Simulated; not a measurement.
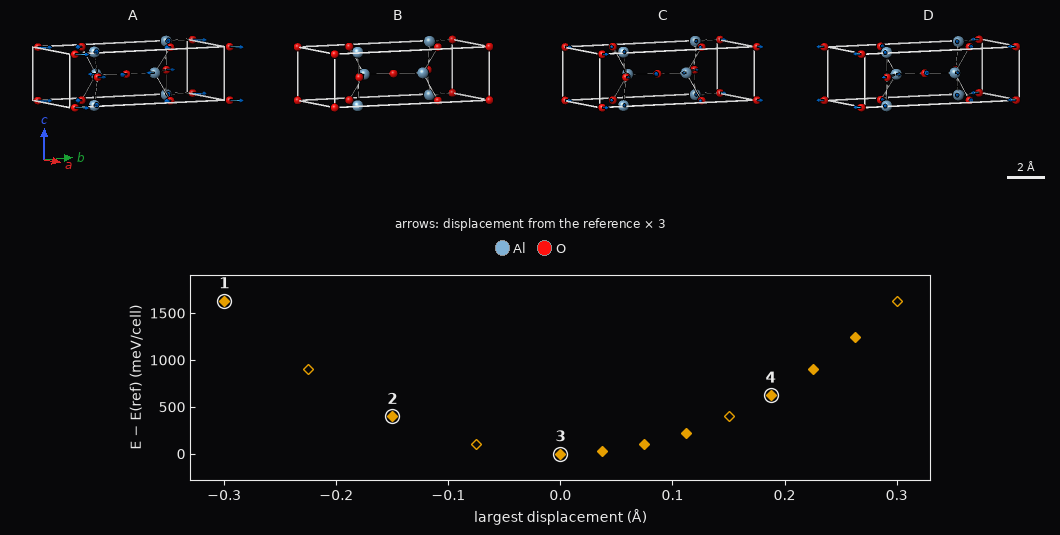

Crystalline Al2O3 (Pnnm): a normal mode at the zone centre is frozen in with the cell fixed, the amplitude being the largest displacement of an atom. The frames are shuffled; the numbered points of the plot belong to them. Hollow markers are points alike by symmetry, not computed again. Style: ball-and-stick. Shown: the cell of the calculation, repeated 1 × 1 × 1 with one cell outlined, from a free direction. Blue arrows: displacements from the reference.

Level of theory: DFT LDA, scalar-relativistic, plane waves, PAW. (plane-wave cutoff 420 eV; k-point mesh 6 × 4 × 8; occupations gaussian; smearing width 0.05 eV; no spin polarisation). Energies (free energies at the smearing named) are counted from the relaxed crystal.

**Match the frames to the points.**

Point 1 is frame A (the amplitude −0.30 Å, 1632 meV/cell); 2 is frame C (the amplitude −0.15 Å, 399 meV/cell); 3 is frame B (the amplitude 0.00 Å, 0 meV/cell); 4 is frame D (the amplitude 0.1875 Å, 626 meV/cell). The harmonic wavenumber of the mode is 313 cm⁻¹, a stable vibration. Of the computed points the lowest is at the amplitude 0.00 Å, 0 meV/cell. The well is symmetric. At the highest point the shortest interatomic distance is 1.69 Å, against 1.67 Å in the reference. The distortion takes the space group from Pnnm to Pmn2_1.

Wall times, where recorded: LDA single point (9 runs, 10 atoms), 2 to 4.2 s each on 2 threads of AMD EPYC 9R45 (Zen 5); LDA phonon run, 2.8 min on 2 threads of Intel Xeon Platinum 8488C (Sapphire Rapids). Launch command: `dft run input.yaml --threads 2 --pin off --max-ram 5120MiB --backend cpu --events-out ev --progress --plain --runs-dir out`. Each time covers all that its run computed. The hosts were shared, and the program was a development build.
